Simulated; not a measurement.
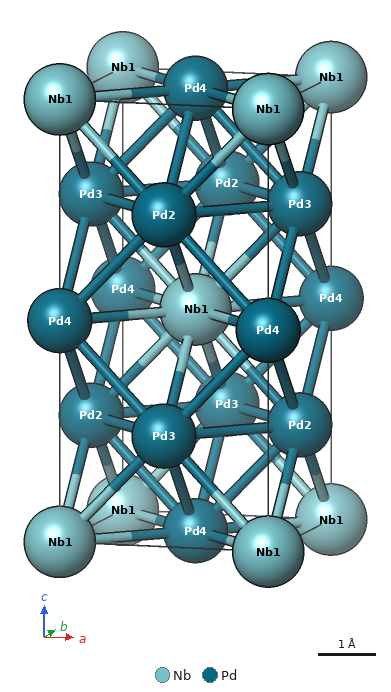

Reference structure: a symmetric starting cell of NbPd3. Style: ball-and-stick. Shown: the conventional cell (2 times the calculation's cell), slightly off an axis. Lengths and directions refer to the drawn axes.

Level of theory: DFT r2SCAN, scalar-relativistic, plane waves, PAW. Set-up: plane-wave cutoff 500 eV; k-point mesh 16 × 16 × 16; occupations gaussian; smearing width 0.1 eV; no spin polarisation.

Now this is done to it. The cell is strained by −1.1 % along c and −2.6 % across it (volume −6.2 %), the atoms keeping their fractional coordinates. No relaxation follows. The starting cell wasn't computed here and needn't be at equilibrium, so the pressure needn't be due to the change alone.

Input file:
```yaml
crystal:
  lattice:
    - [-1.88436105, 1.88436105, 3.9355434]
    - [1.88436105, -1.88436105, 3.9355434]
    - [1.88436105, 1.88436105, -3.9355434]
  atoms:
    - { symbol: Nb, position: [0.0, 0.0, 0.0] }
    - { symbol: Pd, position: [0.75, 0.25, 0.5] }
    - { symbol: Pd, position: [0.25, 0.75, 0.5] }
    - { symbol: Pd, position: [0.5, 0.5, 0.0] }
basis:
  ecutwfc: 500
kpoints:
  mp_grid: { grid: [16, 16, 16] }
hamiltonian:
  xc: r2scan
scf:
  occupations: { method: gaussian, width: 0.1 }
output:
  forces: true
  stress: true
  eigenvalues: true
  populations: true
```

Run as
```bash
dft run input.yaml --threads 1 --pin off --max-ram 1331MiB --backend cpu --events-out ev --progress --plain --runs-dir out
```

What does the calculation give for the changed structure?

Answer. Near-neighbour distances before and after: Pd–Pd 2.737 → 2.665 Å, Nb–Pd 2.737 → 2.665 Å, Nb–Pd 2.776 → 2.725 Å, Pd–Pd 2.776 → 2.725 Å. The space group stays I4/mmm (No. 139). The pressure is 23.9 GPa (not all of it need come from the change, since the unchanged cell can be under pressure at this level too). The principal stresses (compression positive) are 21.9 GPa along c and 24.9 GPa across it. All forces vanish by symmetry.

Drawn alike, the variant:

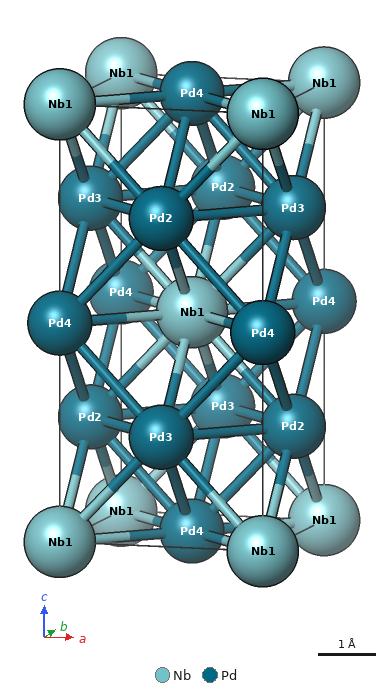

Run time: the r2SCAN single point behind this (4 atoms in its input) took 3.3 min of wall time on one thread (processor not recorded). The program was a development build.
